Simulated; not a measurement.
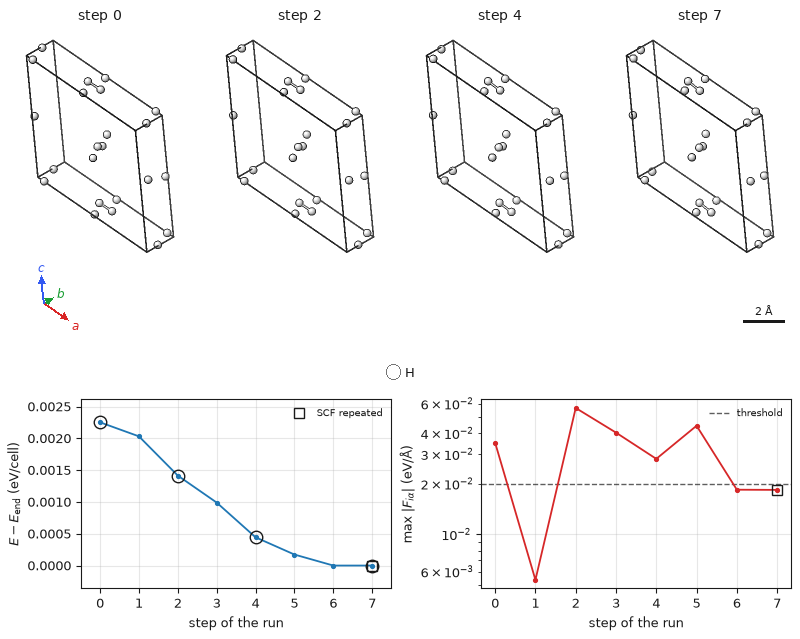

Frames of a relaxation of a defect cell of composition H, marked on the history of the run. A ball-and-stick model of the cell of the calculation, seen slightly off an axis.

Case: H vacancy, atoms relaxed.

Level of theory: DFT PBE, scalar-relativistic, plane waves, PAW.

Input
```yaml
crystal:
  lattice:
    - [0.0, 5.11570268, 4.422889949]
    - [0.0, -5.11570268, 4.422889949]
    - [5.442955693, 0.0, -4.422889949]
  atoms:
    - { symbol: H, position: [0.5561111631, 0.0081795843, 0.5] }
    - { symbol: H, position: [0.5561111631, 0.5081795842, 0.0] }
    - { symbol: H, position: [0.0561111631, 0.0081795842, 0.0] }
    - { symbol: H, position: [0.4918204158, 0.443888837, 0.5] }
    - { symbol: H, position: [0.9918204158, 0.943888837, 0.5] }
    - { symbol: H, position: [0.9918204158, 0.443888837, 0.0] }
    - { symbol: H, position: [0.4918204158, 0.943888837, 0.0] }
    - { symbol: H, position: [0.5081795842, 0.556111163, 0.5] }
    - { symbol: H, position: [0.0081795842, 0.056111163, 0.5] }
    - { symbol: H, position: [0.0081795842, 0.556111163, 0.0] }
    - { symbol: H, position: [0.5081795842, 0.056111163, 0.0] }
    - { symbol: H, position: [0.943888837, 0.4918204158, 0.5] }
    - { symbol: H, position: [0.4438888369, 0.9918204158, 0.5] }
    - { symbol: H, position: [0.4438888369, 0.4918204158, 0.0] }
    - { symbol: H, position: [0.943888837, 0.9918204158, 0.0] }
basis:
  ecutwfc: 420
kpoints:
  mp_grid: { grid: [4, 4, 4] }
hamiltonian:
  xc: pbe
scf:
  occupations: { method: gaussian, width: 0.05 }
output:
  forces: true
  stress: true
  eigenvalues: true
  write_density: true
  write_potential: true
  elf: true
  volumetric_format: npy
relax:
  adjacent_minimum: "off"
  f_tol: 0.02
  max_steps: 50
```

Launched with:
```bash
dft run input.yaml --threads 4 --pin off --max-ram 9216MiB --backend cpu --events-out ev --progress --plain --runs-dir out
```

**What happens along the run?**

H12 moves most: 0.14 Å along [3 1 0]. The cell stays as it was. After 6 accepted moves (7 points after the start) the energy has fallen by 2.3 meV per cell of the calculation. Largest force component: 0.035 eV/Å at the start, 0.018 eV/Å at the end. 1 step only repeated the SCF at the same geometry. The forces were under the threshold at step 1 (counted from 0), but the run went on from there. Cost: 12 s on 4 threads of AMD EPYC 9R45 96-Core Processor (Zen 5), on a shared host, peak memory 0.56 GiB. From step 0 to 2: H9 moves most (0.07 Å), energy −0.8 meV per cell of the calculation. From step 2 to 4: H atoms move most (0.05 Å), energy −1.0 meV per cell of the calculation. From step 4 to 7: H atoms move most (0.05 Å), energy −0.4 meV per cell of the calculation.

Limits of the set-up: the periodic images lie only 6.8 Å apart, so the values are limited by the cell's size.
